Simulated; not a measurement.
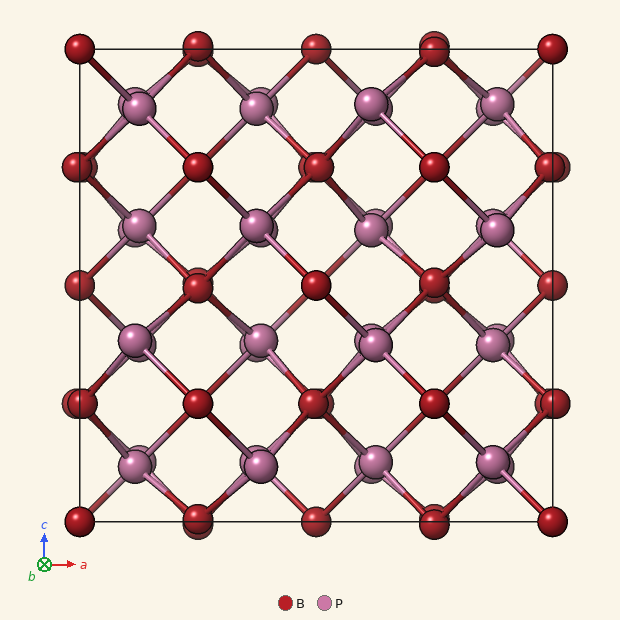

Ball-and-stick model, viewed along the b axis. Thin lines show the conventional unit cell, with boundary atoms drawn in all their periodic places.

Edges and angles: a = 9.040 Å, b = 9.040 Å, c = 9.040 Å, α = 90.00°, β = 90.00°, γ = 90.00°.

A stick is drawn for B–P up to 2.22 Å (cut-off distances).

The composition is B7P8.

Which Bravais lattice does it have?

Answer. Face-centred cubic.

To which atoms is each B bonded?

Answer. Four P in a distorted tetrahedral arrangement at about 2.0 Å.

Describe the bonded network.

Answer. The bonds build a three-dimensional framework.

The initial geometry was a structure as deposited in the Crystallography Open Database. Later steps of the study changed the cell or its atoms. An electronic-structure calculation with the program was run on it.

The PBEsol path search behind this (15 atoms in its input) needed 6.3 min on 4 threads of Arm Neoverse V2, with a peak memory of 1.9 GiB. The host was shared, so the time is rough. The program was a development build.
